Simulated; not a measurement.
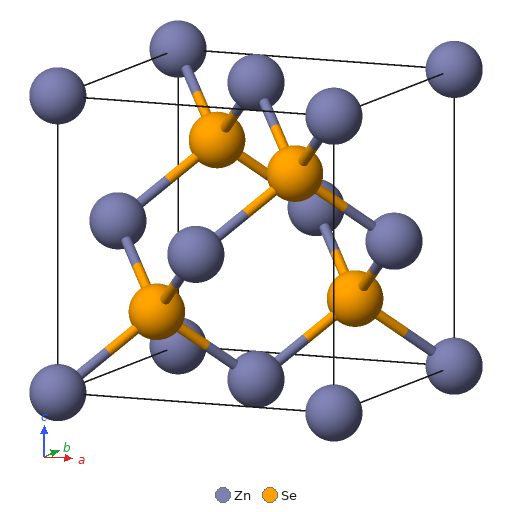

System: ZnSe, space group F-43m (No. 216). The picture shows the conventional cell.

Structure:
```
CELL_PARAMETERS angstrom
0.00000 2.83380 2.83380
2.83380 0.00000 2.83380
2.83380 2.83380 0.00000
ATOMIC_POSITIONS crystal
Zn 0.00000 0.00000 0.00000
Se 0.75000 0.75000 0.75000
```

One of the inputs:
```
crystal:
  lattice:
    - [0.0, 2.8525674344, 2.8525674344]
    - [2.8525674344, 0.0, 2.8525674344]
    - [2.8525674344, 2.8525674344, 0.0]
  atoms:
    - { symbol: Zn, position: [0.0, 0.0, 0.0] }
    - { symbol: Se, position: [0.75, 0.75, 0.75] }
kpoints:
  mp_grid: { grid: [8, 8, 8] }
  band_path:
    path:
      - [0.0, 0.0, 0.0]
      - [-0.5, -0.5, 0.0]
      - [-0.375, -0.375, 0.25]
      - [-0.375, 0.0, 0.375]
      - [0.0, 0.0, 0.0]
      - [0.0, 0.0, 0.5]
      - [-0.5, -0.25, 0.25]
      - [-0.5, -0.5, 0.0]
    npoints: 5
scf:
  occupations: { method: fermi_dirac, width: 0.03 }
hamiltonian:
  xc: lda
  pseudopotentials: { kind: all_electron, lapw: { basis_error: 0.00025 } }
output:
  forces: true
  stress: true
  eigenvalues: true
```

Run as:
```bash
dft run input.yaml --threads 1 --pin off --max-ram 3072MiB --backend cpu --events-out ev --progress --plain --runs-dir out
```

Computed with an electronic-structure code: periodic Kohn-Sham DFT of a crystal at fixed atoms, scaled to the stated factor times the given cell; pressure positive in compression, energy less spherical unpolarised free atoms. Level: LDA.

| setting | value |
| --- | --- |
| method | all-electron LAPW |
| relativity | scalar |
| k mesh | 8×8×8 |
| occupations | Fermi–Dirac |
| smearing width | 0.03 eV |
| basis error target | 0.25 (meV/atom) |
| nucleus | Gaussian |

V(given) is 22.76 Å³/atom.

Describe the result: the energy less free atoms and pressure against V/V(given). The V/V(given) takes the values 0.96, 0.99, 1.02, 1.06.

The energy less free atoms rises from −3.6854 eV/atom at V/V(given) 0.96 to −3.6316 eV/atom at 1.06. The pressure falls from −0.863 GPa at V/V(given) 0.96 to −6.194 GPa at 1.06.

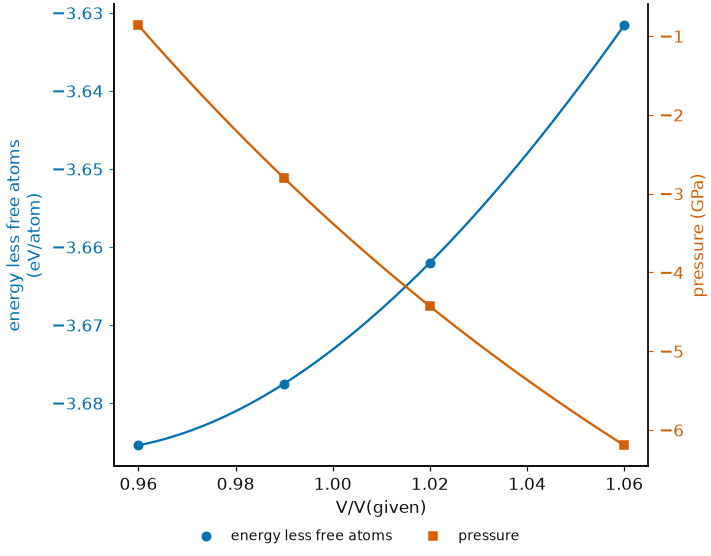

Keep in mind: the volumes run don't bracket the minimum of the energy, so any equilibrium value is extrapolated.

Run times: 4 timed runs behind this (inputs of 2 atoms) took 18 to 19 s of wall time each, on one thread of Intel Xeon Platinum 8375C (Ice Lake). The hosts were shared, so the times are rough. The program was a development build.
